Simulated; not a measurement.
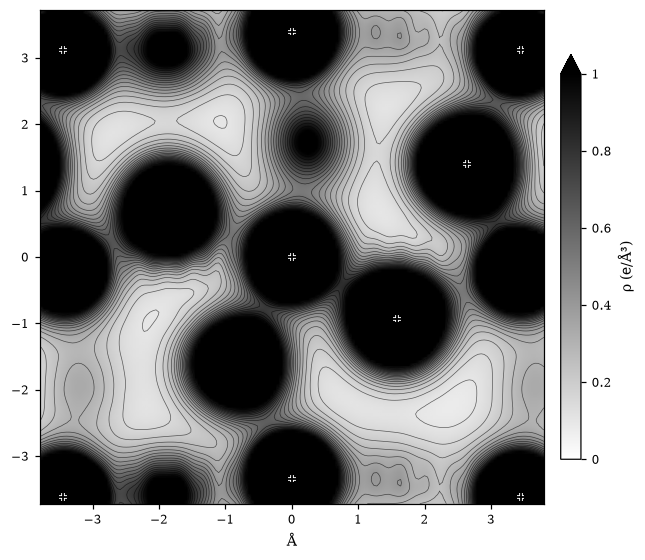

The valence pseudo-density on a plane through atoms (crosses mark nuclei in the plane).

Computed with DFT, PBE, plane-wave PAW, default files, scalar-relativistic, frozen cores.

Candidates:
A. Sr3Ti2O7, a = 3.90 Å, b = 3.90 Å, c = 20.40 Å, α = 90.00°, β = 90.00°, γ = 90.00°. Space group I4/mmm; not relaxed (largest force 1.1 eV/Å); computed pressure about 4 GPa in this cell; computed without spin polarisation.
B. WO3, a = 5.24 Å, b = 5.34 Å, c = 7.90 Å, α = 90.00°, β = 90.00°, γ = 90.00°. Space group Pccn; a cell that goes back to a database of computed crystals (as listed there, or changed since), not necessarily the ambient phase.
C. Ga2O3, a = 6.90 Å, b = 4.70 Å, c = 4.82 Å, α = 90.00°, β = 90.00°, γ = 90.00°. Space group Pbcn; computed pressure about 75 GPa in this cell.

Question: Which system is this?

Answer: Candidate C: Ga2O3 on the (011) plane of the conventional cell, which holds Ga and O. Ga–O (1.84 Å): the density is about 0.84 e/Å³ at the midpoint. Ga–O (1.93 Å): the density is about 0.69 e/Å³ at the midpoint.

Time and hardware: 3 timed runs behind this (inputs of 12 to 20 atoms) took 14 to 35 s of wall time each, on one thread of AMD EPYC 9R14 (Zen 4). Launch command: `dft run input.yaml --threads 1 --pin off --max-ram 3072MiB --backend cpu --events-out ev --progress --plain --runs-dir out`. The hosts were shared with other jobs. The program was a development build.
